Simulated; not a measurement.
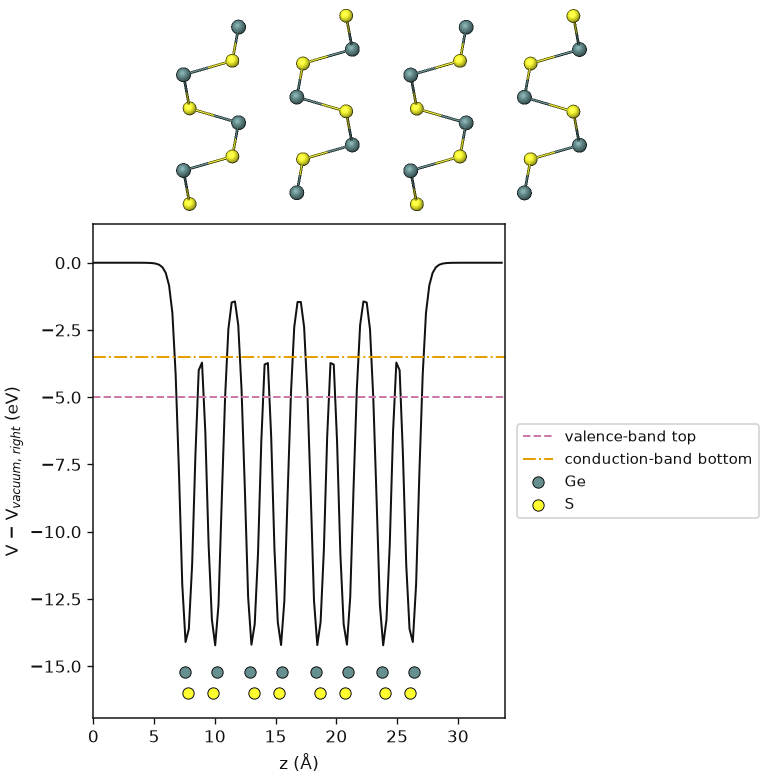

Plane-averaged electrostatic potential energy of an electron across the slab; circles at the bottom mark the heights of the atoms (positions after relaxation). The structure is drawn too. System: a (100) slab cut from GeS (Pnma), ended by Ge planes, 16 atoms in the cell. Level of theory: DFT r2SCAN, scalar-relativistic, plane waves, PAW, no spin polarisation, 8×6×1 k mesh.

From the vacuum level at the right face the ionisation potential is 5.01 eV and the electron affinity 3.49 eV; the left face gives the same. The slab's gap, their difference before rounding, is 1.51 eV. The two vacuum levels agree, so the slab has no net dipole along its normal. The outermost atoms are 18.8 Å apart, which leaves 15.1 Å of vacuum in a cell 33.9 Å high.

Time and hardware: the r2SCAN relaxation behind this (16 atoms in its input) took 4 min of wall time on 2 threads of Intel Xeon 6975P-C (Granite Rapids), with a peak memory of 2.4 GiB. The host was shared, and the program was a development build.
